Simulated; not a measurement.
A structure file:

```
In Pt
1.0
     4.05057    0.00000    0.00000
     0.00000    4.05057    0.00000
     0.00000    0.00000    4.05057
In Pt
1 3
Direct
  0.00000 0.00000 0.00000
  0.50000 0.50000 0.00000
  0.00000 0.50000 0.50000
  0.50000 0.00000 0.50000
```

### Say what kind of structure these coordinates give.

Its composition is InPt₃. The space group is Pm-3m (No. 221); the lattice is primitive cubic. The prototype is Cu₃Au (L1₂) type. In the cell are 1 In, 3 Pt, which makes 1 formula unit. Each In atom has twelve Pt in a cuboctahedral arrangement at 2.86 Å around it. About every Pt there are eight Pt and four In in a cuboctahedral arrangement (2.86 Å to Pt, 2.86 Å to In). The bonds build a three-dimensional framework.

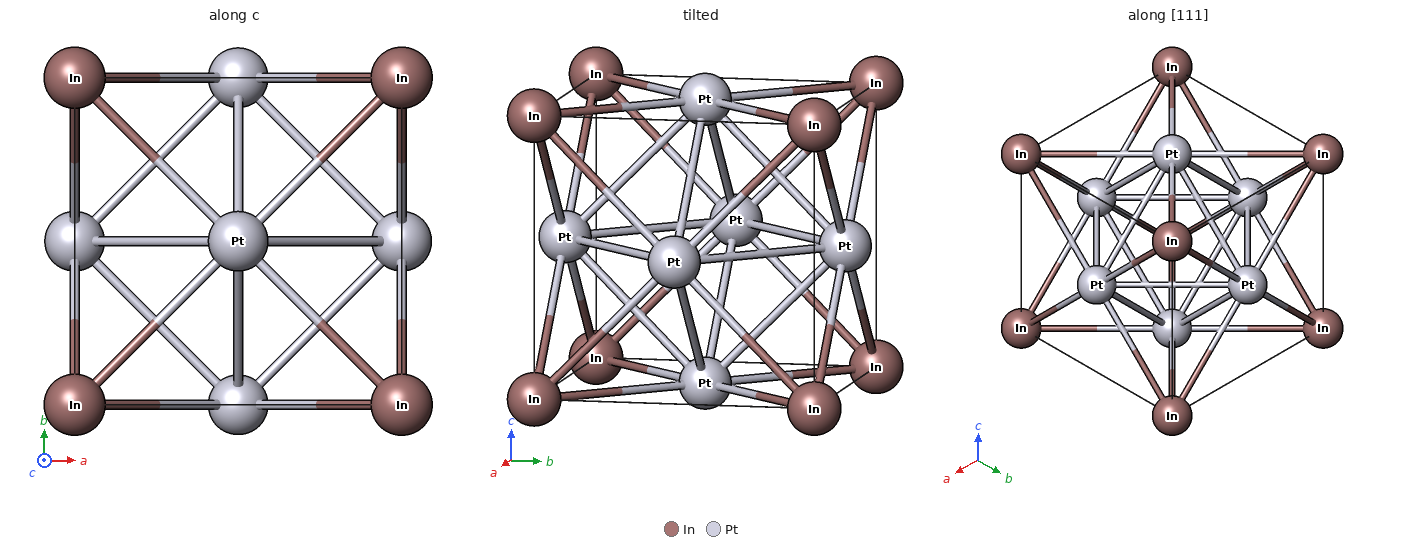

The figure gives a ball-and-stick picture of the atoms, viewed along the c axis, slightly off an axis and along [111]. The parallelepiped is the conventional unit cell.

The cell started as a structure based on an entry of the Crystallography Open Database. The geometry comes from a coarse first relaxation with DFT PBE, scalar-relativistic, plane waves, PAW.

Cost: the PBE cell relaxation behind this (4 atoms in its input) took 5.7 s on 2 threads of Intel Xeon Platinum 8559C (Emerald Rapids), with a peak memory of 0.42 GiB. Launch command: `dft run input.yaml --threads 2 --pin off --max-ram 5120MiB --backend cpu --events-out ev --progress --plain --runs-dir out`. The host was shared, so the time is rough. The program was a development build.
